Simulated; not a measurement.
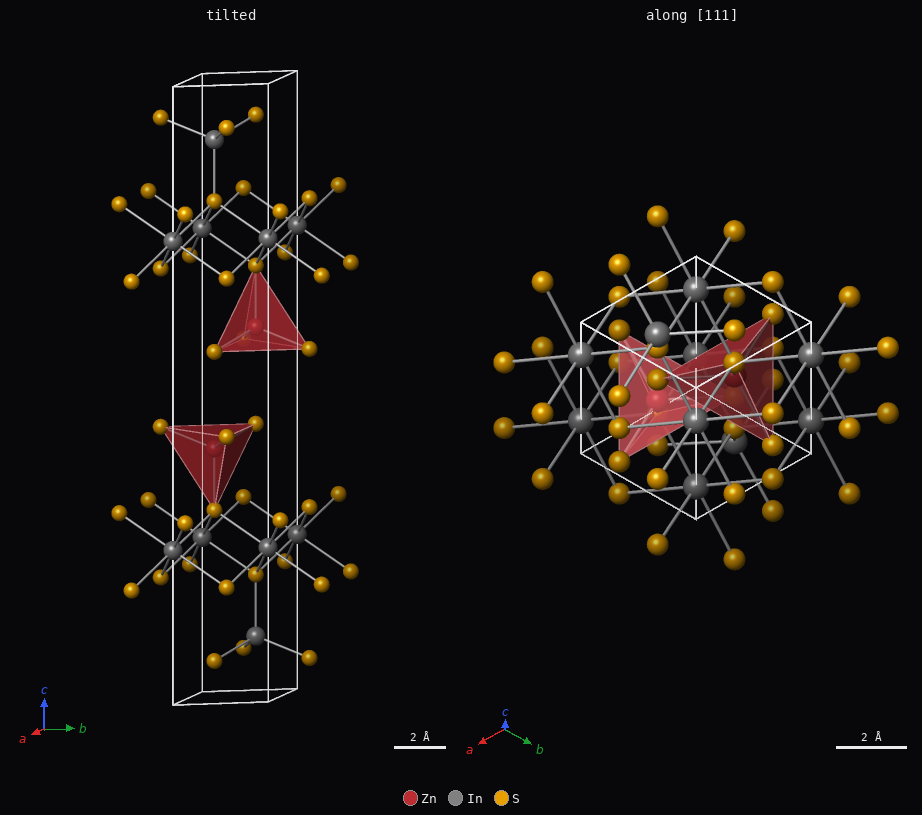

Shown here is a polyhedral view of the crystal, taken slightly off an axis and along [111]. The conventional unit cell is drawn as a box. Some atoms of the next cells are drawn as well.

What does the picture show?

The material is ZnIn2S4. It belongs to space group P-3m1 (No. 164) and has a primitive hexagonal lattice. Cell content 2 Zn, 4 In, 8 S; Z = 2. The polyhedra are ZnS4 tetrahedra; they share corners. About every Zn there are four S in a tetrahedral arrangement at about 2.4 to 2.5 Å. In takes two kinds of site: 2c with six S in a distorted octahedral arrangement at about 2.6 Å; 2d with four S in a tetrahedral arrangement at about 2.4 to 2.5 Å. Taking every contact within bonding distance, one finds S 3 to 4 (mean 3.5). The contacts within bonding distance build ZnIn2S4 layers parallel to (001).

The structure was taken from a structure as deposited in the Crystallography Open Database. Earlier steps of the study may have refined or changed the cell and positions. It was the input of a calculation with the program.

At this level of theory the cell isn't at rest (compressed, at 6 GPa and forces up to 2.0 eV/Å), so its distances can differ from those at equilibrium, the more so the softer the solid.

A run of the calculation behind this (14 atoms in its input) took 43 s of wall time on one thread of Arm Neoverse V2. Command: `dft run input.yaml --threads 1 --pin off --max-ram 2560MiB --backend cpu --events-out ev --progress --plain --runs-dir out`. The host was shared with other jobs. The program was a development build.
